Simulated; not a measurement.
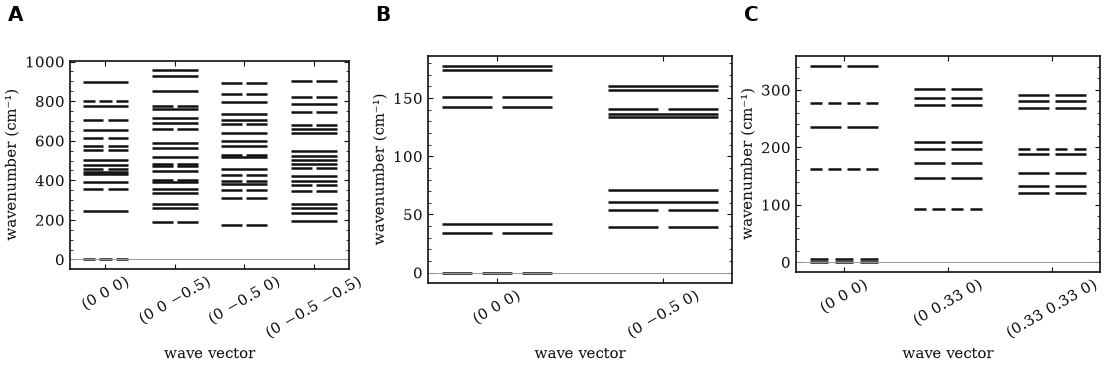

Each panel shows the phonon frequencies at several wave vectors (in fractions of the reciprocal vectors of the given cell) for one of these solids: MoSe₂, P6_3/mmc (No. 194), 24.1 Å³/atom; Sb, P-3m1 (No. 164), 37.9 Å³/atom; SiO₂, C2/m (No. 12), 9.0 Å³/atom.

Method: harmonic phonon frequencies at the irreducible points of a q mesh with atoms at rest in the given cell, q in fractions of the reciprocal cell vectors, no long-range term at q = 0, imaginary frequencies are negative, the first points where there are many; plane waves with PAW datasets. Level: PBE, no spin polarisation.

Match the panels to the solids.

A is SiO₂ (modes from 0.0 to 957.4 cm⁻¹); B is Sb (modes from 0.0 to 177.5 cm⁻¹); C is MoSe₂ (modes from 0.0 to 343.1 cm⁻¹).

For MoSe₂, limits of the calculation: response not fully shown to be converged on the k mesh.

For Sb, limits of the calculation: levels loosely converged; metal sensitive to the k mesh; vibrations at or below zero.

Timing: 3 timed runs behind this (PBE phonon) took 30 to 35 min of wall time each, on one thread of Intel Xeon 6975P-C (Granite Rapids) or Intel Xeon Platinum 8259CL (Skylake/Cascade Lake). The hosts were shared, and the program was a development build.
